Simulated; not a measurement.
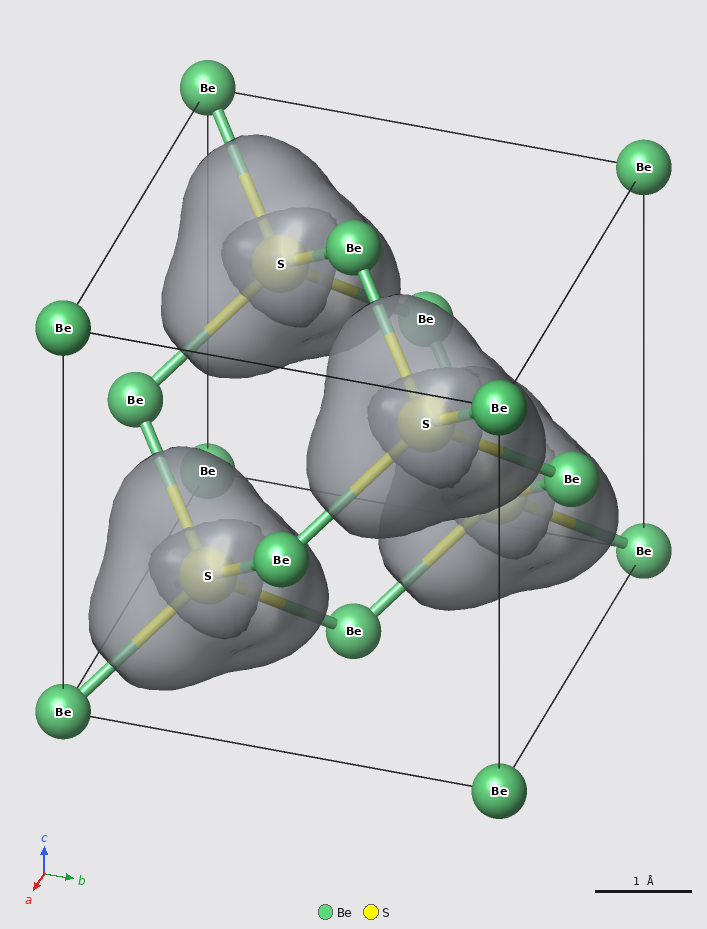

*BeS. Isosurface of the ELF at 0.75 (grey), seen at an oblique angle. Only the valence region is drawn (cores and ρ < 0.01 e/Å³ removed). Sticks mark near contacts.*

Space group F-43m; changed on purpose from its base cell (volume × 0.97); computed pressure about 3 GPa in this cell.

Level of theory: DFT r2SCAN, scalar-relativistic, plane waves, PAW.

Input

```
crystal:
  lattice:
    - [0.0, 2.4096592, 2.4096592]
    - [2.4096592, 0.0, 2.4096592]
    - [2.4096592, 2.4096592, 0.0]
  atoms:
    - { symbol: Be, position: [0.0, 0.0, 0.0] }
    - { symbol: S, position: [0.25, 0.25, 0.25] }
basis:
  ecutwfc: 500
kpoints:
  mp_grid: { grid: [8, 8, 8] }
hamiltonian:
  xc: r2scan
scf:
  occupations: { method: gaussian, width: 0.02 }
output:
  forces: true
  stress: true
  eigenvalues: true
  write_density: true
  write_potential: true
  elf: true
  volumetric_format: npy
```

Command:

```sh
dft run input.yaml --threads 1 --pin off --max-ram 2560MiB --backend cpu --events-out ev --progress --plain --runs-dir out
```

Below, planes, directions and counts refer to the conventional cell (a = 4.82 Å, b = 4.82 Å, c = 4.82 Å, α = 90.00°, β = 90.00°, γ = 90.00°).

**What do the ELF domains correspond to?**

The surface consists of four regions wrapped around S (the valence shell of each), counted in one cell of 8 atoms. Any copies at cell faces, edges or corners count once. Profiles from the grid: Be–S (2.09 Å): the ELF peaks at about 0.95 between the atoms (a shared but strongly polarised pair).

**Does the calculation give a band gap?**

It is gapped, with a Kohn–Sham gap of 3.5 eV on the k-point mesh (the band edges may lie off the mesh, which would make the gap smaller).

Run time: the r2SCAN single point behind this (2 atoms in its input) took 2.8 s (wall time) on one thread (processor not recorded). The program was a development build.
